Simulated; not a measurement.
# From RuS2 to TiS2

System: RuS2 (P-3m1, 3 atoms in the cell).
Method of run A: DFT PBE+D3(BJ), scalar-relativistic, plane waves, PAW, spin-polarised.
System of run B: TiS2 (P-3m1, 3 atoms in the cell).

On run A: The structure was made by swapping elements on the sites of another compound; it need not be a known phase. On run B: The structure was made by swapping elements on the sites of another compound; it need not be a known phase. It belongs to a series of runs on one base structure; here: Hf -> Ti on all its sites. Text and figures count atoms from 1; the logs count them from 0 in places.

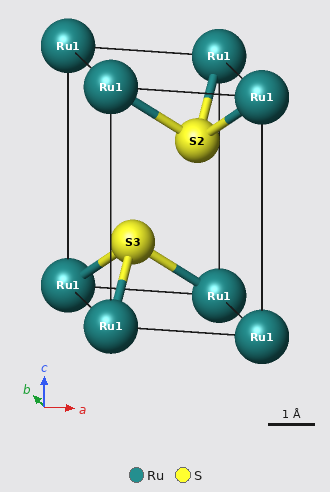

The structure (ball-and-stick view of the cell of the calculation, seen slightly off an axis; atoms are numbered from 1 in the order of the input). Near neighbours in the crystal (not all of them lie inside the picture): Ru has 6 S at 2.41 Å; S has 3 Ru at 2.41 Å.

**Input file, run A**
```yaml
crystal:
  lattice:
    - [3.4228254641, 0.0, 0.0]
    - [-1.7114127321, 2.9642538047, 0.0]
    - [0.0, 0.0, 5.4774768142]
  atoms:
    - { symbol: Ru, position: [0.0, 0.0, 0.0], spin: 1.0 }
    - { symbol: S, position: [0.6666666667, 0.3333333333, 0.7476059866] }
    - { symbol: S, position: [0.3333333333, 0.6666666667, 0.2523940134] }
basis:
  ecutwfc: 420
kpoints:
  mp_grid: { grid: [6, 6, 4] }
hamiltonian:
  xc: pbe
  dispersion: d3bj
scf:
  occupations: { method: gaussian, width: 0.1 }
  lower_state_search: "off"
output:
  forces: true
  stress: true
  eigenvalues: true
  populations: true
magnetization:
  spin_polarized: true
```

Launched with:
```bash
dft run input.yaml --threads 1 --pin off --max-ram 2560MiB --backend cpu --events-out ev --progress --plain --runs-dir out
```

Hardware: 1 thread of Intel Xeon @ 2.50GHz (Skylake/Cascade Lake), 189 GiB of memory available, shared host.

**Output, shortened to warnings, some set-up lines, iterations and results (run A)**
```
Basis set: ecut = 420 eV, 1087 PW (Γ), exchange–correlation on 48×48×80 points (8 copies of the dense FFT grid, shifted against one another)
Symmetry: 12 space group operations
k-points: 24 of 144
Initial density: superposition of atomic densities (chi_scale 0.1, normalization cell)
[...]
SCF iter   1: F=—  HF=-7685.567847 eV  |F-HF|=—  |Δ(HF+E_count)|=         —  Δρ=5.67e-2 (↑5.67e-2 ↓4.88e-2)  dr2=8.40e0  dr2_m=8.54e-2  M=1.175 μB ∫|m|=1.180 μB  β_m=1.00  …
SCF iter   2: F=—  HF=-7684.467421 eV  |F-HF|=—  |Δ(HF+E_count)|=    1.10e0  Δρ=2.03e-2 (↑2.03e-2 ↓1.79e-2)  dr2=5.56e-1  dr2_m=4.30e-3  M=1.251 μB ∫|m|=1.260 μB  β_m=0.30  …
SCF iter   3: F=—  HF=-7684.412100 eV  |F-HF|=—  |Δ(HF+E_count)|=   5.53e-2  Δρ=1.39e-2 (↑1.09e-2 ↓1.39e-2)  dr2=2.02e-1  dr2_m=1.73e-2  M=1.109 μB ∫|m|=1.120 μB  β_m=0.30  …
SCF iter   4: F=—  HF=-7684.445324 eV  |F-HF|=—  |Δ(HF+E_count)|=   3.32e-2  Δρ=1.15e-2 (↑1.05e-2 ↓1.15e-2)  dr2=4.26e-1  dr2_m=2.63e-3  M=1.273 μB ∫|m|=1.281 μB  β_m=1.00  …
SCF iter   5: F=—  HF=-7684.402961 eV  |F-HF|=—  |Δ(HF+E_count)|=   4.24e-2  Δρ=7.23e-3 (↑3.07e-3 ↓7.23e-3)  dr2=5.21e-2  dr2_m=1.03e-2  M=1.162 μB ∫|m|=1.174 μB  β_m=0.30  …
[... 9 lines ...]
SCF iter  15: F=—  HF=-7684.407854 eV  |F-HF|=—  |Δ(HF+E_count)|=   2.87e-6  Δρ=5.25e-5 (↑3.04e-5 ↓5.25e-5)  dr2=1.42e-6  dr2_m=7.87e-7  M=0.935 μB ∫|m|=0.944 μB  β_m=0.95  …
SCF iter  16: F=—  HF=-7684.407855 eV  |F-HF|=—  |Δ(HF+E_count)|=   8.29e-7  Δρ=1.67e-5 (↑5.94e-6 ↓1.67e-5)  dr2=2.70e-7  dr2_m=5.16e-8  M=0.933 μB ∫|m|=0.942 μB  β_m=0.98  …
SCF iter  17: F=-7684.407855 eV  HF=-7684.407855 eV  |F-HF|=1.41e-8  |Δ(HF+E_count)|=   1.86e-8  Δρ=4.49e-6 (↑1.30e-6 ↓4.49e-6)  dr2=1.79e-8  dr2_m=3.55e-9  M=0.933 μB …
SCF iter  18: F=-7684.407855 eV  HF=-7684.407855 eV  |F-HF|=1.41e-10  |Δ(HF+E_count)|=   1.26e-9  Δρ=3.44e-7 (↑2.59e-7 ↓3.44e-7)  dr2=2.31e-10  dr2_m=1.66e-11  M=0.932 μB …
SCF 1 converged in 18 iterations: F = -7684.407855 eV  dr2 = 2.31e-10
SCF converged after 18 iterations
Magnetization: 0.9324 μB (14.4662 up, 13.5338 down)
Absolute magnetization: 0.9407 μB (∫|ρ↑−ρ↓|, with the PAW one-centre terms)
Spin contamination: 0.0050 ħ² per cell (⟨S²⟩ above its minimum at these occupations)
Per-site moments (μB) at R_I (Å): [(0.5888064666767006, 0.9948438068105425), (0.08861002952661676, 0.9948438068105425), (0.08861002952661684, 0.9948438068105427)]
Free energy (F): -7684.407855 eV
Harris-Foulkes:  -7684.407855 eV  (|F-HF|=1.41e-10)
Internal energy: -7684.392489 eV  (E = F + TS)
E sigma→0 (E₀):  -7684.400172 eV
Entropy (-TS):   -0.015366 eV (-5.122 meV/atom)
Fermi energy:    9.676796 eV
--- Per-component energies (eV) ---
  E_band       = -230.550693
  E_kinetic    = 723.270887
  E_local      = -2728.389294  (includes V_loc(G=0)·N_el)
  E_nonlocal   = 401.713836
  E_hartree    = 1007.760431
  E_xc         = -382.166431
  E_vxc        = -410.667497  (∫ρ·V_xc dr)
  E_paw        = -4661.625960  (= ΣΔE_a)
  E_vpaw       = -231.998565  (= ΣTr[D̂ρ^β])
  E_aug_tail   = -0.000168  (compensation charges beyond the density's cutoff)
  E_ewald      = -2043.851033
  E_disp       = -1.104758  (pairwise vdW)
  E_smearing   = -0.015366  (= −TS)
  E_closure    = 0.000000  (closes the sum)
  Σ components = -7684.407855   (vs F -7684.407855, Δ=0.00e0)
--- Forces (eV/Å), atoms counted from 1 ---
  atom   1  Ru     0.00000000     0.00000000     0.00000000
  atom   2  S      0.00000000     0.00000000     0.64452403
  atom   3  S     -0.00000000    -0.00000000    -0.64452403
  max |Σ_I F_I| component: 1.11e-16 eV/Å
--- Stress (GPa, compression-positive) ---
       -6.854763      -0.000000      -0.000000
       -0.000000      -6.854763      -0.000000
       -0.000000      -0.000000      -9.429405
  P = ⅓ Tr σ = -7.7130 GPa (-77.130 kbar)
--- Löwdin populations: 3 sites ---
  site symbol       q [e]    m [muB]
     0     Ru     15.5967     0.6588
     1      S      6.1190     0.1356
     2      S      6.1190     0.1356
  spilling = 0.005907 (of n_electrons = 28.000000)
```

The input of run B differs as follows (lines with − go, lines with + come):
```diff
-    - [3.4228254641, 0.0, 0.0]
-    - [-1.7114127321, 2.9642538047, 0.0]
-    - [0.0, 0.0, 5.4774768142]
+    - [3.5114860458, 0.0, 0.0]
+    - [-1.7557430229, 3.0410361207, 0.0]
+    - [0.0, 0.0, 5.6193585097]
-    - { symbol: Ru, position: [0.0, 0.0, 0.0], spin: 1.0 }
+    - { symbol: Ti, position: [0.0, 0.0, 0.0], spin: 1.0 }
```

What does this change do to the results?

The total energies belong to different systems, so their difference says nothing on which is more stable or more accurate. The net moment of the cell goes from 0.93 to 0.00 μB. The pressure goes from −7.71 to −7.25 GPa. The largest force goes from 0.645 to 0.536 eV/Å. The volume per atom goes from 18.53 to 20.00 Å³. The SCF takes 17 iterations against 18. The plane waves at Γ go from 1087 to 1165.

**Output, shortened to warnings, some set-up lines, iterations and results (run B)**
```
WARN: the starting moments were not kept: the SCF closed with an absolute magnetisation of 3.7e-6 μB, where they sum to 1 μB in size (1 site). That is at most 0.1 of that sum. Measured as dr2_m measures the in/out step, that magnetisation stands 1.9e-12 eV from none, at or under the dr2_threshold of 1.0e-7 eV: it is no larger than a step whose dr2_m would equal this threshold. The system may hold …
Basis set: ecut = 420 eV, 1165 PW (Γ), exchange–correlation on 48×48×80 points (8 copies of the dense FFT grid, shifted against one another)
Symmetry: 12 space group operations
k-points: 24 of 144
Initial density: superposition of atomic densities (chi_scale 0.1, normalization cell, long waves kept (reshape's long-wave potential 0.03 eV rms))
[...]
SCF iter   1: F=—  HF=-4309.068195 eV  |F-HF|=—  |Δ(HF+E_count)|=         —  Δρ=4.86e-2 (↑4.86e-2 ↓2.70e-2)  dr2=2.01e0  dr2_m=5.08e-1  M=0.010 μB ∫|m|=0.339 μB  β_m=0.30  …
SCF iter   2: F=—  HF=-4308.865601 eV  |F-HF|=—  |Δ(HF+E_count)|=   2.03e-1  Δρ=2.74e-2 (↑2.74e-2 ↓2.39e-2)  dr2=1.14e0  dr2_m=2.39e-1  M=0.043 μB ∫|m|=0.336 μB  β_m=0.30  …
SCF iter   3: F=—  HF=-4308.732127 eV  |F-HF|=—  |Δ(HF+E_count)|=   1.33e-1  Δρ=3.03e-2 (↑3.03e-2 ↓1.15e-2)  dr2=8.56e-1  dr2_m=1.63e-1  M=0.003 μB ∫|m|=0.226 μB  β_m=0.30  …
SCF iter   4: F=—  HF=-4308.649480 eV  |F-HF|=—  |Δ(HF+E_count)|=   8.26e-2  Δρ=1.24e-2 (↑1.24e-2 ↓1.23e-2)  dr2=2.53e-2  dr2_m=7.49e-2  M=0.021 μB ∫|m|=0.231 μB  β_m=0.30  …
SCF iter   5: F=—  HF=-4308.665578 eV  |F-HF|=—  |Δ(HF+E_count)|=   1.61e-2  Δρ=9.75e-3 (↑7.75e-3 ↓9.75e-3)  dr2=7.32e-3  dr2_m=4.18e-2  M=0.021 μB ∫|m|=0.201 μB  β_m=0.30  …
[... 8 lines ...]
SCF iter  14: F=-4308.682423 eV  HF=-4308.682423 eV  |F-HF|=9.08e-9  |Δ(HF+E_count)|=   1.62e-7  Δρ=2.53e-6 (↑2.53e-6 ↓1.80e-6)  dr2=1.40e-8  dr2_m=1.32e-9  M=0.000 μB …
SCF iter  15: F=-4308.682423 eV  HF=-4308.682423 eV  |F-HF|=3.03e-9  |Δ(HF+E_count)|=  6.28e-11  Δρ=1.27e-6 (↑9.55e-7 ↓1.27e-6)  dr2=4.18e-9  dr2_m=2.43e-10  M=0.000 μB …
SCF iter  16: F=-4308.682423 eV  HF=-4308.682423 eV  |F-HF|=4.73e-11  |Δ(HF+E_count)|=  7.57e-10  Δρ=3.83e-7 (↑3.12e-7 ↓3.83e-7)  dr2=7.30e-11  dr2_m=5.39e-11  M=0.000 μB …
SCF iter  17: F=-4308.682423 eV  HF=-4308.682423 eV  |F-HF|=1.46e-11  |Δ(HF+E_count)|=  9.46e-11  Δρ=1.36e-7 (↑1.28e-7 ↓1.36e-7)  dr2=2.00e-12  dr2_m=9.42e-12  M=0.000 μB …
SCF 1 converged in 17 iterations: F = -4308.682423 eV  dr2 = 2.00e-12
SCF converged after 17 iterations
Magnetization: 0.0000 μB (12.0000 up, 12.0000 down)
Absolute magnetization: 0.0000 μB (∫|ρ↑−ρ↓|, with the PAW one-centre terms)
Spin contamination: 0.0000 ħ² per cell (⟨S²⟩ above its minimum at these occupations)
Per-site moments (μB) at R_I (Å): [(-6.749987225870979e-7, 1.0206129941355941), (3.045497630678864e-7, 1.0206129941355941), (3.045497630690054e-7, 1.0206129941355941)]
Free energy (F): -4308.682423 eV
Harris-Foulkes:  -4308.682423 eV  (|F-HF|=1.46e-11)
Internal energy: -4308.680486 eV  (E = F + TS)
E sigma→0 (E₀):  -4308.681454 eV
Entropy (-TS):   -0.001937 eV (-0.646 meV/atom)
Fermi energy:    7.263344 eV
--- Per-component energies (eV) ---
  E_band       = -227.400223
  E_kinetic    = 481.809324
  E_local      = -1550.131341  (includes V_loc(G=0)·N_el)
  E_nonlocal   = 62.557978
  E_hartree    = 626.286482
  E_xc         = -291.252343
  E_vxc        = -296.195367  (∫ρ·V_xc dr)
  E_paw        = -2246.445327  (= ΣΔE_a)
  E_vpaw       = -178.013935  (= ΣTr[D̂ρ^β])
  E_aug_tail   = 0.000120  (compensation charges beyond the density's cutoff)
  E_ewald      = -1390.403466
  E_disp       = -1.101913  (pairwise vdW)
  E_smearing   = -0.001937  (= −TS)
  E_closure    = -0.000000  (closes the sum)
  Σ components = -4308.682423   (vs F -4308.682423, Δ=0.00e0)
--- Forces (eV/Å), atoms counted from 1 ---
  atom   1  Ti     0.00000000    -0.00000000     0.00000000
  atom   2  S      0.00000000    -0.00000000     0.53618264
  atom   3  S      0.00000000     0.00000000    -0.53618264
  max |Σ_I F_I| component: 1.11e-16 eV/Å
--- Stress (GPa, compression-positive) ---
       -8.329323       0.000000      -0.000000
       -0.000000      -8.329323      -0.000000
        0.000000      -0.000000      -5.090457
  P = ⅓ Tr σ = -7.2497 GPa (-72.497 kbar)
--- Löwdin populations: 3 sites ---
  site symbol       q [e]    m [muB]
     0     Ti     11.1529    -0.0000
     1      S      6.3492     0.0000
     2      S      6.3492     0.0000
  spilling = 0.006195 (of n_electrons = 24.000000)
```

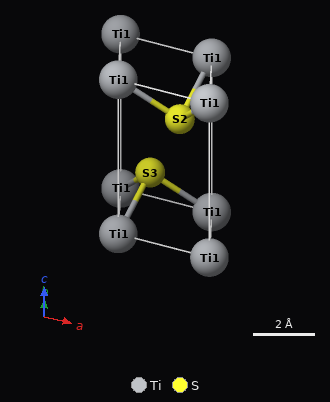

The input structure of run B (ball-and-stick view of the cell of the calculation, seen at an oblique angle; atoms are numbered from 1 in the order of the input).

**The two runs side by side**

| quantity | run A | run B |
| --- | --- | --- |
| outcome | converged | converged |
| free energy per atom (eV) | −2561.4693 | −1436.2275 |
| energy per atom, smearing taken to zero (eV) | −2561.4667 | −1436.2272 |
| gap on the mesh (eV) | 0.00 | 0.00 |
| net moment of the cell (μB) | 0.93 | 0.00 |
| absolute moment of the cell (μB) | 0.94 | 0.00 |
| pressure (GPa) | −7.71 | −7.25 |
| volume per atom (Å³) | 18.53 | 20.00 |
| largest force (eV/Å) | 0.645 | 0.536 |
| SCF iterations | 18 | 17 |
| irreducible k-points | 24 | 24 |
| plane waves at Γ | 1087 | 1165 |
| wall time (shared host) | 10 s | 13 s |

For run A: The cell is under a tension of 7.7 GPa at this level, so it is not at its volume of zero pressure. For run B: Warnings: starting moments were lost or changed. The cell is under a tension of 7.2 GPa at this level, so it is not at its volume of zero pressure.
